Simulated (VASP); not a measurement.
**Geometry relaxation of TiPd (part 2 of 3)**

Continued. System: TiPd (P4/mmm, 2 atoms in the cell). Method: Kohn-Sham DFT of a periodic cell, LDA, VASP PAW LDA potentials, recommended, no spin polarisation (VASP 6.6.1); cutoff 600 eV, 9×9×7 k-mesh, fermi-dirac of 0.05 eV. The structure derives from a Materials Project entry. Some settings of this run were made unusual or wrong on purpose.

Geometry of the input (Å; fractional positions):
```
2.8147  0.0000  0.0000
0.0000  2.8147  0.0000
0.0000  0.0000  3.8658
Pd 0.5000  0.5000  0.5000
Ti 0.0000  0.0000  0.0000
```

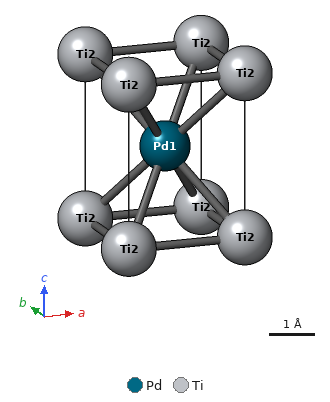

*The input geometry (ball-and-stick view of the cell of the calculation, seen slightly off an axis; atoms are numbered from 1 in the order of the input).*

**Parts of OUTCAR, continued**
```
  ion indices of the primitive-cell ions
   primitive index   ion index
                 1           1
                 2           2

----------------------------------------------------------------------------------------

 KPOINTS: k-points

Automatic generation of k-mesh.
 Grid dimensions read from file:
 generate k-points for:    9    9    7

 Generating k-lattice:

  Cartesian coordinates                     Fractional coordinates (reciprocal lattice)
     0.039475168  0.000000000  0.000000000     0.111111111  0.000000000  0.000000000
     0.000000000  0.039475168  0.000000000     0.000000000  0.111111111  0.000000000
     0.000000000  0.000000000  0.036954437     0.000000000  0.000000000  0.142857143

  Length of vectors
     0.039475168  0.039475168  0.036954437

  Shift w.r.t. Gamma in fractional coordinates (k-lattice)
     0.000000000  0.000000000  0.000000000

 Subroutine IBZKPT returns following result:
 ===========================================

 Found     60 irreducible k-points:

 Following reciprocal coordinates:
            Coordinates               Weight
  0.000000  0.000000  0.000000      1.000000
  0.111111  0.000000  0.000000      4.000000
  0.222222  0.000000  0.000000      4.000000
  0.333333  0.000000  0.000000      4.000000
  0.444444  0.000000  0.000000      4.000000
  0.111111  0.111111  0.000000      4.000000
  0.222222  0.111111  0.000000      8.000000
  0.333333  0.111111  0.000000      8.000000
  0.444444  0.111111  0.000000      8.000000
  0.222222  0.222222  0.000000      4.000000
  0.333333  0.222222  0.000000      8.000000
  0.444444  0.222222  0.000000      8.000000
  0.333333  0.333333  0.000000      4.000000
  0.444444  0.333333  0.000000      8.000000
  0.444444  0.444444  0.000000      4.000000
  0.000000  0.000000  0.142857      2.000000
  0.111111  0.000000  0.142857      8.000000
  0.222222  0.000000  0.142857      8.000000
  0.333333  0.000000  0.142857      8.000000
  0.444444  0.000000  0.142857      8.000000
  0.111111  0.111111  0.142857      8.000000
  0.222222  0.111111  0.142857     16.000000
  0.333333  0.111111  0.142857     16.000000
  0.444444  0.111111  0.142857     16.000000
 [... further k-points ...]
   k-points           NKPTS =     60   k-points in BZ     NKDIM =     60   number of bands    NBANDS=     15
   number of dos      NEDOS =    301   number of ions     NIONS =      2
   total plane-waves  NPLWV =  18432
   dimension x,y,z NGX =    24 NGY =   24 NGZ =   32
   dimension x,y,z NGXF=    48 NGYF=   48 NGZF=   64
   ions per type =               1   1
   NGX,Y,Z   is equivalent  to a cutoff of  14.18, 14.18, 13.76 a.u.
   NGXF,Y,Z  is equivalent  to a cutoff of  28.35, 28.35, 27.52 a.u.
 SYSTEM =  TiPd
   PREC   = accura    normal or accurate (medium, high low for compatibility)
   ISTART =      0    job   : 0-new  1-cont  2-samecut
   ICHARG =      2    charge: 1-file 2-atom 10-const
   ISPIN  =      1    spin polarized calculation?
   LNONCOLLINEAR =      F non collinear calculations
   LSORBIT =      F    spin-orbit coupling
   LASPH  =      T    aspherical Exc in radial PAW
   ENCUT  =  600.0 eV  44.10 Ry    6.64 a.u.   5.62  5.62  7.72*2*pi/ulx,y,z
   NELM   =     75;   NELMIN=  2; NELMDL= -5     # of ELM steps
   EDIFF  = 0.1E-03   stopping-criterion for ELM
   LREAL  =      F    real-space projection
   EDIFFG = -.1E-01   stopping-criterion for IOM
   NSW    =     30    number of steps for IOM
   IBRION =      2    ionic relax: 0-MD 1-quasi-New 2-CG
   NFREE  =      1    steps in history (QN), initial steepest desc. (CG)
   ISIF   =      3    stress and relaxation
   ISYM   =      2    0-nonsym 1-usesym 2-fastsym
   POTIM  = 0.5000    time-step for ionic-motion
   TEBEG  =    0.0;   TEEND  =   0.0 temperature during run
   PSTRESS=    0.0 pullay stress
   NELECT =      22.0000    total number of electrons
   NUPDOWN=      -1.0000    fix difference up-down
   EMIN   =  10.00;   EMAX   =-10.00  energy-range for DOS
   EFERMI =   0.00;   METHOD = LEGACY
   ISMEAR =    -1;   SIGMA  =   0.05  broadening in eV -4-tet -1-fermi 0-gaus
   EFERMI_NEDOS =   21; number of points for ismear=-14 and -15
   IALGO  =     38    algorithm
   IMIX   =      4    mixing-type and parameters
     AMIX     =   0.40;   BMIX     =  1.00
     AMIX_MAG =   1.60;   BMIX_MAG =  1.00
  volume/ion in A,a.u.               =      15.31       103.34
  Fermi-wavevector in a.u.,A,eV,Ry     =   1.466161  2.770642 29.247457  2.149627
  Thomas-Fermi vector in A             =   2.581931
   LORBIT       =      0    0 simple, 1 ext, 2 COOP (PROOUT), +10 PAW based schemes
   GGA     = CA    functional components
   LHFCALC =     F    Hartree Fock is set to
   AEXX    =    0.0000 exact exchange contribution
   IVDW    =     0    specifies the selected vdW correction
   LEPSILON=     F    determine dielectric tensor
   LRPA    =     F    only Hartree local field effects (RPA)
 conjugate gradient relaxation of ions
 non-spin polarized calculation
  energy-cutoff  :      600.00
  volume of cell :       30.63
 maximum number of plane-waves:      1039
 NGX is ok and might be reduce to    24
   NGX = 11   NGY = 11   NGZ = 15

--------------------------------------- Ionic step        1  -------------------------------------------

 number of electron      21.9999998 magnetization

 Free energy of the ion-electron system (eV)
  ---------------------------------------------------
  ext. energy  EPLUGINS =         0.00000000
  ---------------------------------------------------
  free energy    TOTEN  =       -16.18452030 eV

  energy without entropy =      -16.16608039  energy(sigma->0) =      -16.17530034

 E-fermi :   9.8035     XC(G=0): -12.8574     alpha+bet :-17.0438

 val. band max:        9.7936154220   @ k =   0.2222   0.1111   0.0000
 cond. band min:       9.8114822038   @ k =   0.3333   0.1111   0.0000
 fundamental gap:      0.0178667818
 Fermi energy:         9.8035089058

 k-point     1 :       0.0000    0.0000    0.0000
  band No.  band energies     occupation
      1     -46.5532      2.00000
      2     -23.2397      2.00000
      3     -22.8846      2.00000
      4     -22.8846      2.00000
      5       2.5421      2.00000
      6       4.4817      2.00000
      7       4.6456      2.00000
      8       6.9069      2.00000
      9       6.9069      2.00000
     10       7.9871      2.00000
     11       9.3271      1.99985
     12      10.4262      0.00001
     13      12.5118      0.00000
     14      12.5118      0.00000
     15      12.7750      0.00000

 k-point     2 :       0.1111    0.0000    0.0000
  band No.  band energies     occupation
      1     -46.5458      2.00000
      2     -23.2342      2.00000
      3     -22.9447      2.00000
      4     -22.8797      2.00000
      5       2.8292      2.00000
      6       4.6211      2.00000
      7       4.8198      2.00000
      8       6.7325      2.00000
      9       6.9620      2.00000
     10       7.8537      2.00000
     11       9.4384      1.99865
     12      10.4583      0.00000
     13      11.2897      0.00000
     14      12.4529      0.00000
     15      12.5379      0.00000

 k-point     3 :       0.2222    0.0000    0.0000
  band No.  band energies     occupation
      1     -46.5270      2.00000
      2     -23.2200      2.00000
      3     -23.0949      2.00000
      4     -22.8671      2.00000
      5       3.6079      2.00000
      6       4.9119      2.00000
      7       5.3929      2.00000
      8       6.3215      2.00000
      9       7.1078      2.00000
     10       7.5320      2.00000
     11       9.5557      1.98601
     12      10.1885      0.00091
     13      10.6973      0.00000
     14      12.0081      0.00000
     15      12.2965      0.00000

 k-point     4 :       0.3333    0.0000    0.0000
  band No.  band energies     occupation
      1     -46.5056      2.00000
      2     -23.2625      2.00000
      3     -23.2039      2.00000
      4     -22.8527      2.00000
      5       4.5590      2.00000
      6       5.3197      2.00000
      7       5.8985      2.00000
      8       6.2241      2.00000
      9       7.1909      2.00000
     10       7.2865      2.00000
     11       9.4202      1.99906
     12       9.4404      1.99860
     13      11.1111      0.00000
     14      11.4911      0.00000
     15      12.1044      0.00000

 k-point     5 :       0.4444    0.0000    0.0000
  band No.  band energies     occupation
      1     -46.4916      2.00000
      2     -23.3701      2.00000
      3     -23.1934      2.00000
      4     -22.8433      2.00000
      5       5.0912      2.00000
      6       5.6435      2.00000
      7       5.7840      2.00000
      8       6.9805      2.00000
      9       7.0097      2.00000
     10       7.4122      2.00000
     11       9.0225      2.00000
     12       9.3122      1.99989
     13      11.1069      0.00000
     14      11.1884      0.00000
     15      11.9693      0.00000

 [... the levels of 18 k-points are left out ...]

 k-point    24 :       0.4444    0.1111    0.1429
  band No.  band energies     occupation
      1     -46.4846      2.00000
      2     -23.3600      2.00000
      3     -23.1889      2.00000
      4     -22.8994      2.00000
      5       5.1953      2.00000
      6       5.4005      2.00000
      7       5.8897      2.00000
      8       6.3071      2.00000
      9       6.8746      2.00000
     10       8.0559      2.00000
     11       9.5010      1.99529
     12       9.8152      0.88337
     13      10.6964      0.00000
     14      11.8387      0.00000
     15      12.1314      0.00000

 [... further k-points ...]

------------------------ aborting loop because EDIFF is reached ----------------------------------------

  FORCE on cell =-STRESS in cart. coord.  units (eV):
  Direction    XX          YY          ZZ          XY          YZ          ZX
  --------------------------------------------------------------------------------------
  -------------------------------------------------------------------------------------
  Total       -1.6957378     -1.6957378     -1.8619664      0.0000000     -0.0000000     -0.0000000
  in kB      -88.7088401    -88.7088401    -97.4047287      0.0000000     -0.0000000     -0.0000000
  external PRESSURE =     -91.6074696 kB  Pullay stress =       0.0000000 kB

 VOLUME and BASIS-vectors are now :
 -----------------------------------------------------------------------------
  energy-cutoff  :      600.00
  volume of cell :       30.63
      direct lattice vectors                 reciprocal lattice vectors
     2.814709040  0.000000000  0.000000000     0.355276508  0.000000000  0.000000000
     0.000000000  2.814709040  0.000000000     0.000000000  0.355276508  0.000000000
     0.000000000  0.000000000  3.865764240     0.000000000  0.000000000  0.258681062

 POSITION                                       TOTAL-FORCE (eV/Angst)
 -----------------------------------------------------------------------------------
      1.40735      1.40735      1.93288         0.000000      0.000000      0.000000
      0.00000      0.00000      0.00000         0.000000      0.000000      0.000000
 -----------------------------------------------------------------------------------
    total drift:                                0.000000      0.000000     -0.000000

  FREE ENERGIE OF THE ION-ELECTRON SYSTEM (eV)
  ---------------------------------------------------
  free  energy   TOTEN  =       -16.1845202992 eV

  energy  without entropy=      -16.1660803885  energy(sigma->0) =      -16.17530034

--------------------------------------- Ionic step        2  -------------------------------------------

 number of electron      21.9999999 magnetization

------------------------ aborting loop because EDIFF is reached ----------------------------------------

  FORCE on cell =-STRESS in cart. coord.  units (eV):
  Direction    XX          YY          ZZ          XY          YZ          ZX
  --------------------------------------------------------------------------------------
  -------------------------------------------------------------------------------------
  Total        2.7909779      2.7909779      3.2112159      0.0000000      0.0000000      0.0000000
  in kB      166.1869996    166.1869996    191.2098028      0.0000000      0.0000000      0.0000000
  external PRESSURE =     174.5279340 kB  Pullay stress =       0.0000000 kB

 VOLUME and BASIS-vectors are now :
 -----------------------------------------------------------------------------
  energy-cutoff  :      600.00
  volume of cell :       26.91
      direct lattice vectors                 reciprocal lattice vectors
     2.699577741  0.000000000 -0.000000000     0.370428302 -0.000000000 -0.000000000
     0.000000000  2.699577741 -0.000000000     0.000000000  0.370428302  0.000000000
     0.000000000 -0.000000000  3.692140783     0.000000000  0.000000000  0.270845577

 POSITION                                       TOTAL-FORCE (eV/Angst)
 -----------------------------------------------------------------------------------
      1.34979      1.34979      1.84607        -0.000000      0.000000      0.000000
      0.00000      0.00000      0.00000         0.000000     -0.000000      0.000000
 -----------------------------------------------------------------------------------
    total drift:                                0.000000      0.000000     -0.000000

  FREE ENERGIE OF THE ION-ELECTRON SYSTEM (eV)
  ---------------------------------------------------
  free  energy   TOTEN  =       -16.1201525276 eV

  energy  without entropy=      -16.1056028168  energy(sigma->0) =      -16.11287767

--------------------------------------- Ionic step        3  -------------------------------------------

 number of electron      22.0000003 magnetization

------------------------ aborting loop because EDIFF is reached ----------------------------------------

  FORCE on cell =-STRESS in cart. coord.  units (eV):
  Direction    XX          YY          ZZ          XY          YZ          ZX
  --------------------------------------------------------------------------------------
  -------------------------------------------------------------------------------------
  Total        0.0493827      0.0493827      0.0834707      0.0000000      0.0000000      0.0000000
  in kB        2.7187527      2.7187527      4.5954617      0.0000000      0.0000000      0.0000000
  external PRESSURE =       3.3443224 kB  Pullay stress =       0.0000000 kB

 VOLUME and BASIS-vectors are now :
 -----------------------------------------------------------------------------
  energy-cutoff  :      600.00
  volume of cell :       29.10
      direct lattice vectors                 reciprocal lattice vectors
     2.768687490  0.000000000 -0.000000000     0.361181969 -0.000000000 -0.000000000
     0.000000000  2.768687490 -0.000000000     0.000000000  0.361181969  0.000000000
     0.000000000 -0.000000000  3.796361560     0.000000000  0.000000000  0.263410106

 POSITION                                       TOTAL-FORCE (eV/Angst)
 -----------------------------------------------------------------------------------
      1.38434      1.38434      1.89818        -0.000000      0.000000      0.000000
      0.00000      0.00000      0.00000         0.000000     -0.000000      0.000000
 -----------------------------------------------------------------------------------
    total drift:                                0.000000      0.000000     -0.000000

  FREE ENERGIE OF THE ION-ELECTRON SYSTEM (eV)
  ---------------------------------------------------
  free  energy   TOTEN  =       -16.2300810713 eV

  energy  without entropy=      -16.2129758468  energy(sigma->0) =      -16.22152846

[... ionic steps 4 to 22 ...]

--------------------------------------- Ionic step       23  -------------------------------------------

 number of electron      22.0000003 magnetization

------------------------ aborting loop because EDIFF is reached ----------------------------------------

  FORCE on cell =-STRESS in cart. coord.  units (eV):
  Direction    XX          YY          ZZ          XY          YZ          ZX
  --------------------------------------------------------------------------------------
  -------------------------------------------------------------------------------------
  Total        0.0308618      0.0308618      0.0253661      0.0000000      0.0000000     -0.0000000
  in kB        1.7028033      1.7028033      1.3995759      0.0000000      0.0000000     -0.0000000
  external PRESSURE =       1.6017275 kB  Pullay stress =       0.0000000 kB
```

Command: `mpirun -np 1 vasp_std > vasp.out`.
